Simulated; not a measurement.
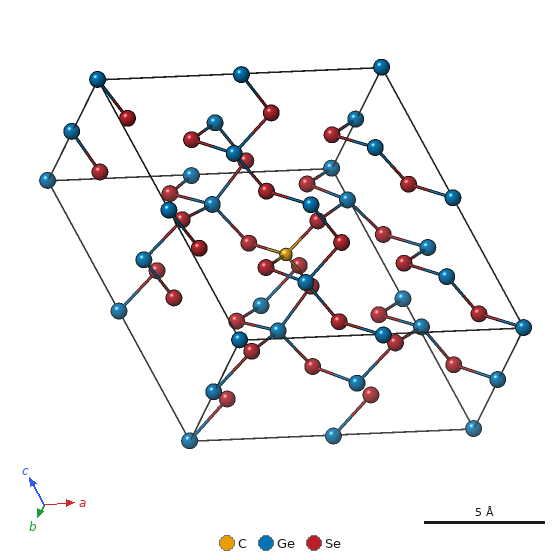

A ball-and-stick rendering, viewed from a general direction. The lines enclose the supercell; boundary atoms appear with their images. The host is GeSe₂, in a cell of 48 sites, and the cell is neutral.

Which defect is modelled here, and what are its neighbours?

Answer. Carbon on a germanium site (a substitutional impurity). It is bonded to four Se in a distorted tetrahedral arrangement at about 2.0 Å.

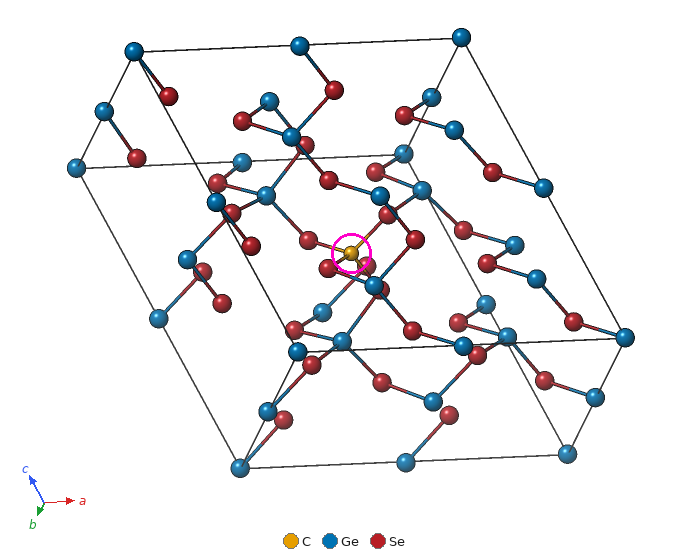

The same cell with a ring at the defect's site.

The atoms were relaxed in the host's cell with DFT PBE, scalar-relativistic, plane waves, PAW.

The PBE relaxation behind this (48 atoms in its input) took 9.3 min of wall time on 4 threads of Arm Neoverse V1, with a peak memory of 6.5 GiB. The machine was shared, so the time is rough. The program was a development build.
